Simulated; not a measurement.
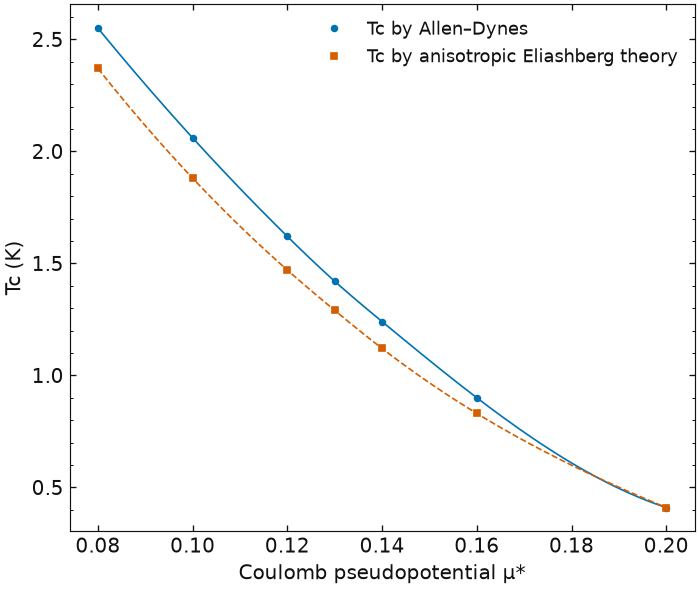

Calculation: superconducting transition temperature from harmonic electron-phonon coupling by linear response against the Coulomb pseudopotential at the given energy, zero where none is found over 0.1 K, no spin-orbit coupling; plane waves with PAW datasets, Γ-centred k mesh. Level: PBEsol.

wave cutoff 420 eV; k mesh 12×12×12; occupations Fermi–Dirac; smearing width 0.15 eV; pressure 0 GPa; phonon method linear response; q mesh 4×4×4; fine mesh 16×16×16; mu star energy 12.4 meV.

Cell as given: a = 3.322 Å, b = 3.322 Å, c = 4.195 Å, α = 90.00°, β = 90.00°, γ = 90.00°; 2 atoms.

Figure. Tc by Allen–Dynes and Tc by anisotropic Eliashberg theory against Coulomb pseudopotential μ* for LiBi, space group P4/mmm (No. 123).

The Tc by Allen–Dynes falls from 2.55 K at Coulomb pseudopotential μ* 0.08 to 0.41 K at 0.20. The Tc by anisotropic Eliashberg theory falls from 2.37 K at Coulomb pseudopotential μ* 0.08 to 0.41 K at 0.20. The electron-phonon coupling λ is 0.585. The logarithmic mean energy is 8.13 meV.

Note: fine mesh not converged; levels loosely converged; metal sensitive to the k mesh.

Input of the run:
```
crystal:
  lattice:
    - [3.3217288969, 0.0, 0.0]
    - [0.0, 3.3217288969, 0.0]
    - [0.0, 0.0, 4.1949976709]
  atoms:
    - { symbol: Li, position: [0.5, 0.5, 0.5] }
    - { symbol: Bi, position: [0.0, 0.0, 0.0] }
basis:
  ecutwfc: 420
kpoints:
  mp_grid: { grid: [12, 12, 12] }
hamiltonian:
  xc: pbesol
scf:
  occupations: { method: fermi_dirac, width: 0.15 }
output:
  eigenvalues: true
phonons:
  method: dfpt
  qmesh: [4, 4, 4]
  temperatures: { t_max: 1000, t_step: 100 }
  qpath:
    path:
      - [[0.0, 0.0, 0.0], [0.0, 0.5, 0.0], [0.5, 0.5, 0.0], [0.0, 0.0, 0.0], [0.0, 0.0, 0.5], [0.0, 0.5, 0.5], [0.5, 0.5, 0.5], [0.0, 0.0, 0.5]]
      - [[0.0, 0.5, 0.0], [0.0, 0.5, 0.5]]
      - [[0.5, 0.5, 0.0], [0.5, 0.5, 0.5]]
    npoints: 8
  electrical_resistivity: { temperatures: [100, 200, 300, 500] }
  superconductivity: {}
```

The PBEsol phonon run behind this took 25 min of wall time on 2 threads (processor not recorded). The program was a development build.
